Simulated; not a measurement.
# Calculations on Ag

## 1. Relaxation

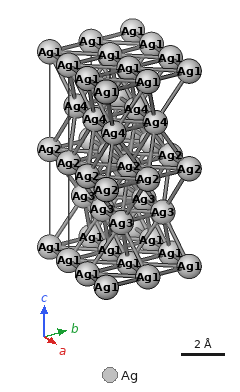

This is the input geometry for a relaxation of crystalline Ag (set up in P6_3/mmc). The picture is a ball-and-stick view of the cell of the calculation, repeated 3 × 2 × 1 with one cell outlined, seen slightly off an axis.

All numbers below come from an electronic-structure code, DFT PBE, scalar-relativistic, plane waves, PAW.

Input file:
```yaml
crystal:
  lattice:
    - [2.9111314733, 0.0, 0.0]
    - [-1.4555657366, 2.5211138096, 0.0]
    - [0.0, 0.0, 9.46370874]
  atoms:
    - { symbol: Ag, position: [0.0, 0.0, 0.0] }
    - { symbol: Ag, position: [0.0, 0.0, 0.5] }
    - { symbol: Ag, position: [0.33333333, 0.66666667, 0.25] }
    - { symbol: Ag, position: [0.66666667, 0.33333333, 0.75] }
basis:
  ecutwfc: 420
kpoints:
  mp_grid: { grid: [18, 18, 6] }
hamiltonian:
  xc: pbe
scf:
  occupations: { method: gaussian, width: 0.1 }
output:
  forces: true
  stress: true
  eigenvalues: true
relax:
  adjacent_minimum: "off"
  f_tol: 0.005
  max_steps: 80
  cell: { stress_tol: 0.05 }
```

Launched with:
```bash
dft run input.yaml --threads 1 --pin off --max-ram 2560MiB --backend cpu --events-out ev --progress --plain --runs-dir out
```

**What does the optimiser find from here?**

The atoms keep their places relative to the cell (all moves are under 0.005 Å). The drawn cell changes as follows: a = b 2.911 → 2.934 Å (+0.8 %), c 9.464 → 9.583 Å (+1.3 %); the volume changes by +2.9 %. Some distances before and after: Ag1–Ag3 2.902 → 2.934 Å, Ag1–Ag1 2.911 → 2.934 Å. The space group stays P6_3/mmc (No. 194). Over 3 accepted moves (4 points after the start) the energy falls by 17.2 meV per cell of the calculation. All forces vanish by symmetry, so only the cell relaxes. Pressure: 2.78 GPa at the start and 0.00 GPa at the end. At 1 point the geometry stayed and the basis and grid were re-selected for the new cell (energy shift of 0.8 meV per cell of the calculation at most each time).

History of the run:

```tsv
step	E − E(0), meV/atom	pressure, GPa	volume, Å³/atom	note
0	0.00	2.78	17.364	
1	-0.02	-2.34	18.379	
2	-4.06	-0.18	17.902	
3	-4.10	0.01	17.863	
4	-4.29	0.00	17.863	same geometry, new basis
```

After the run, drawn alike:

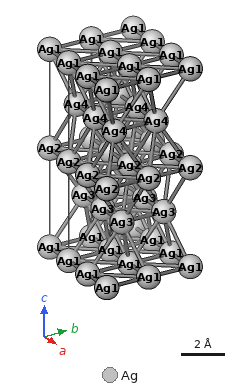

## 2. Relaxation

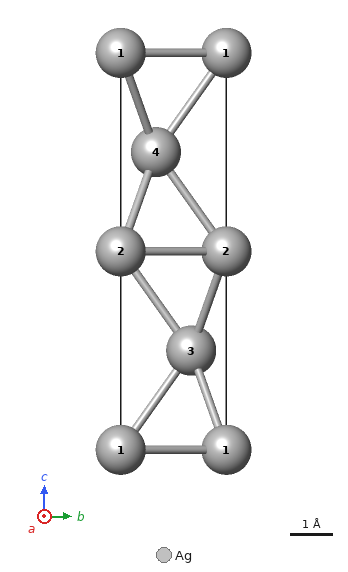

Solid Ag (set up in P6_3/mmc), before the relaxation. A ball-and-stick model of the cell of the calculation, seen along the a axis.

Level of theory: DFT PBE, scalar-relativistic, plane waves, PAW; settings changed.

Input file:
```yaml
crystal:
  lattice:
    - [2.9111314733, 0.0, 0.0]
    - [-1.4555657366, 2.5211138096, 0.0]
    - [0.0, 0.0, 9.46370874]
  atoms:
    - { symbol: Ag, position: [0.0, 0.0, 0.0] }
    - { symbol: Ag, position: [0.0, 0.0, 0.5] }
    - { symbol: Ag, position: [0.33333333, 0.66666667, 0.25] }
    - { symbol: Ag, position: [0.66666667, 0.33333333, 0.75] }
basis:
  ecutwfc: 420
  ecutrho_ratio: 12
kpoints:
  mp_grid: { grid: [18, 18, 6] }
hamiltonian:
  xc: pbe
scf:
  occupations: { method: gaussian, width: 0.1 }
output:
  forces: true
  eigenvalues: true
  stress: true
relax:
  adjacent_minimum: "off"
  f_tol: 0.005
  max_steps: 80
  cell: { stress_tol: 0.05 }
```

Command:
```bash
dft run input.yaml --threads 1 --pin off --max-ram 2560MiB --backend cpu --events-out ev --progress --plain --runs-dir out
```

**What does the optimiser find from here?**

The energy falls by 17.2 meV per cell of the calculation in 3 accepted moves (4 points after the start). All forces vanish by symmetry, so only the cell relaxes. The pressure goes from 2.78 to 0.00 GPa. The SCF was repeated once at an unchanged geometry on a basis and grid sized afresh for the cell, which shifted the energy by 0.8 meV per cell of the calculation at most. The atoms keep their places relative to the cell (all moves are under 0.005 Å). The volume changes by +2.9 %, with a = b 2.911 → 2.934 Å (+0.8 %), c 9.464 → 9.583 Å (+1.3 %). Among the contacts that change: Ag1–Ag3 2.902 → 2.934 Å, Ag1–Ag1 2.911 → 2.934 Å. The space group stays P6_3/mmc (No. 194).

Step by step:

```tsv
step	E − E(0), meV/atom	pressure, GPa	volume, Å³/atom	note
0	0.00	2.78	17.364	
1	-0.02	-2.34	18.379	
2	-4.06	-0.18	17.902	
3	-4.10	0.01	17.863	
4	-4.29	0.00	17.863	same geometry, new basis
```

After the run, drawn alike:

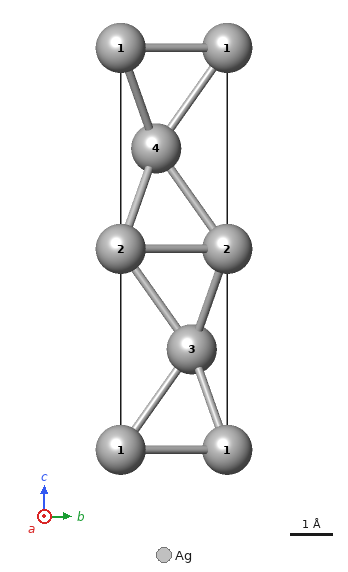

## 3. A change

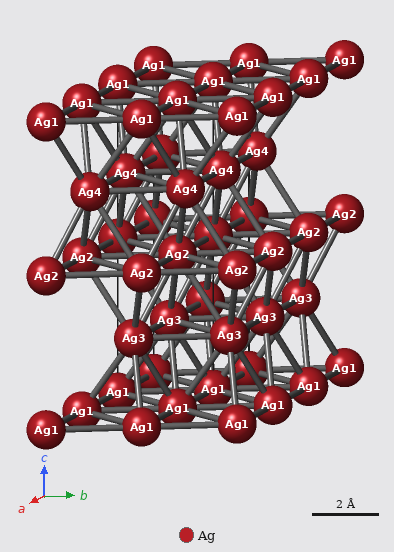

This is a crystal of Ag (set up in P6_3/mmc). A ball-and-stick model of the cell of the calculation, repeated 3 × 2 × 1 with one cell outlined, seen slightly off an axis.

Computed with DFT PBE, scalar-relativistic, plane waves, PAW. (plane-wave cutoff 420 eV; occupations gaussian; smearing width 0.1 eV; no spin polarisation) The k-mesh is chosen for each cell (18×18×6, 18×18×4).

Now this is done to it. Every silver atom is replaced by lithium, which gives Li. Cell and atoms are relaxed again (to zero pressure within 0.1 GPa, forces under 0.01 eV/Å).

The input:
```yaml
crystal:
  lattice:
    - [3.040598301, 0.0, 0.0]
    - [-1.5202991505, 2.6332353714, 0.0]
    - [0.0, 0.0, 9.8585371047]
  atoms:
    - { symbol: Li, position: [0.0, 0.0, 0.0] }
    - { symbol: Li, position: [0.0, 0.0, 0.5] }
    - { symbol: Li, position: [0.3333333333, 0.6666666667, 0.25] }
    - { symbol: Li, position: [0.6666666667, 0.3333333333, 0.75] }
basis:
  ecutwfc: 420
kpoints:
  mp_grid: { grid: [18, 18, 4] }
hamiltonian:
  xc: pbe
scf:
  occupations: { method: gaussian, width: 0.1 }
output:
  forces: true
  stress: true
  eigenvalues: true
  write_density: true
  write_potential: true
  elf: true
  volumetric_format: npy
relax:
  adjacent_minimum: "off"
  f_tol: 0.01
  max_steps: 60
  cell: { stress_tol: 0.1 }
```

Command:
```bash
dft run input.yaml --threads 1 --pin off --max-ram 2560MiB --backend cpu --events-out ev --progress --plain --runs-dir out
```

Question: Predict the response.

Answer: The volume per atom goes from 17.86 to 20.22 Å³. The drawn cell changes as follows: a = b 2.934 → 3.053 Å (+4.0 %), c 9.583 → 10.021 Å (+4.6 %); the volume changes by +13.2 %. The space group stays P6_3/mmc (No. 194).

The changed structure in the same view:

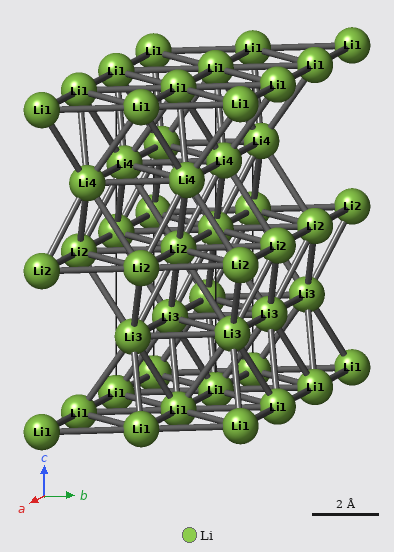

Cost: 3 of the runs behind this (inputs of 4 atoms) took 20 to 91 s of wall time each, on one thread of AMD EPYC 7R43 (Zen 3) or Arm Neoverse V2. The hosts were shared, and the program was a development build.
